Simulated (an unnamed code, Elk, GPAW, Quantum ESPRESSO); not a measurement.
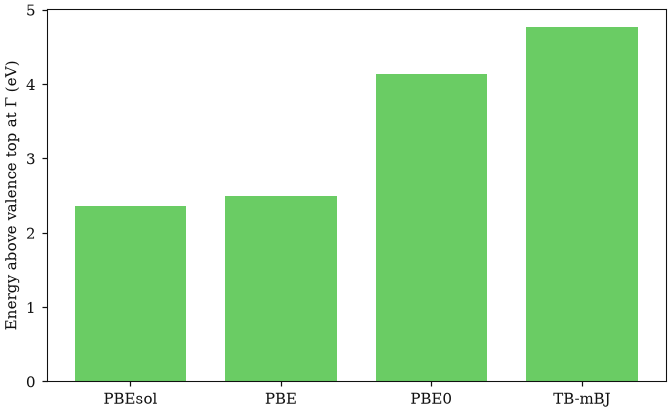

Lowest conduction level at Γ, counted from the valence-band top at Γ, by several methods on one cell of antifluorite-type Na$_{2}$S, space group Fm-3m (No. 225), 3 atoms in the primitive cell; cubic a = 6.547 Å. All runs are without spin-orbit coupling and carry no moments.

How do the methods rank at Γ?

Answer. From low to high: PBEsol 2.36, PBE 2.49, PBE0 4.13, TB-mBJ 4.77 eV.

| method | program | Γ (eV) |
| --- | --- | --- |
| PBEsol | unnamed-code LAPW | 2.36 |
| PBE | GPAW | 2.49 |
| PBE0 | Quantum ESPRESSO | 4.13 |
| TB-mBJ | Elk | 4.77 |

Settings. PBEsol: all-electron LAPW, 7×7×7 k mesh, Fermi-Dirac smearing of 0.05 eV (unnamed code). PBE: GPAW PAW data sets (gpaw-data 1.2.1), 7×7×7 k mesh, 800 eV cutoff, Fermi-Dirac smearing of 0.05 eV (GPAW). PBE0: SG15 PBE 1.2, 6×6×6 k mesh, 952 eV cutoff, fixed occupations (Quantum ESPRESSO 7.5). TB-mBJ: all-electron APW+lo, 7×7×7 k mesh, Fermi-Dirac smearing of 0.05 eV (Elk 11.2.3 (patched build)).

These are four of the 7 methods that were run on this cell. Runs that lie over 0.07 eV from the median of the programs for their method weren't drawn. The runs come from different programs and meshes, which adds differences of its own. LDA, GGA and most meta-GGA functionals understate gaps. PBE0: the potentials were made for another functional. TB-mBJ: this is a model potential without an energy functional, so only levels have meaning.

Wall-clock times with 3 atoms in the input: PBEsol band structure in the unnamed code, 3.5 s on 2 threads. The hosts were shared, and the unnamed code was a development build.
